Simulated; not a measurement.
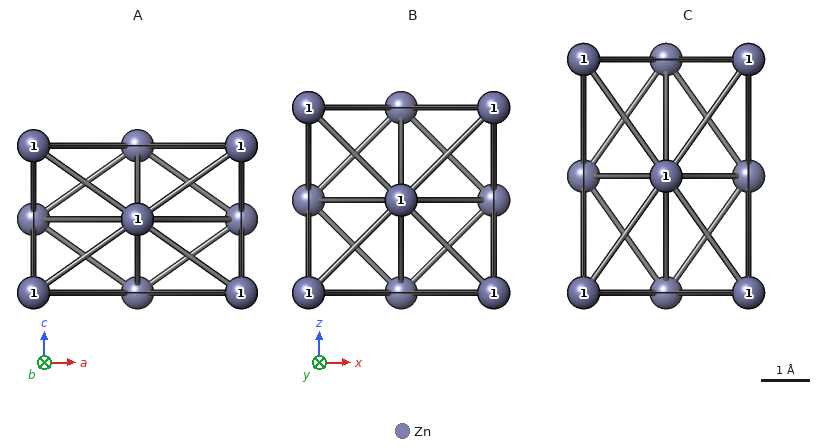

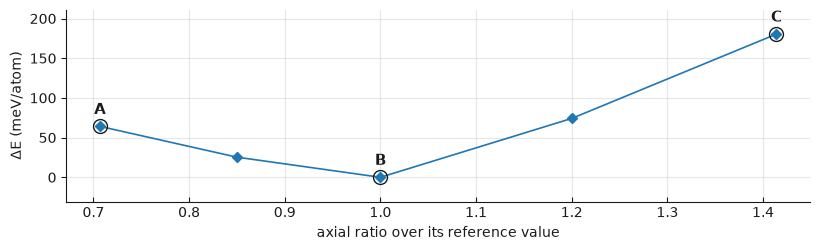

A scan of crystalline Zn (Fm-3m): the ratio of the cell's length along z to its lengths across, counted as 1 for the reference, is changed at fixed volume (a tetragonal or Bain path), with the atoms kept at their fractional coordinates. x, y and z are the Cartesian axes of the input. The lettered frames are marked on the plot. The picture is a ball-and-stick view of the conventional cell (4 times the calculation's cell), seen along the b axis. Lengths and directions refer to the drawn axes.

All numbers below come from an electronic-structure code, DFT r2SCAN, scalar-relativistic, plane waves, PAW. (plane-wave cutoff 500 eV; k-point mesh 22 × 22 × 22; occupations gaussian; smearing width 0.15 eV; no spin polarisation). Energies (free energies at the smearing named) are counted from the cell as listed in its source, which wasn't relaxed.

### Describe the profile.

The lowest computed point lies at the relative ratio 1.00 (0.0 meV/atom). The end points stand at 64.1 meV/atom (0.707) and 180.4 meV/atom (1.414). The unrelaxed reference is under a pressure of −4.4 GPa. The distortion takes the space group from Fm-3m to I4/mmm, except for Im-3m at 0.707. At the relative ratio 1.414 the cell of the drawing goes a 3.930 → 3.501 Å, b 3.930 → 3.501 Å, c 3.930 → 4.950 Å.

Timing: 5 of the runs behind this (r2SCAN single point) took 7.9 to 19 s of wall time each (median 19 s), on one thread (processor not recorded). The program was a development build.
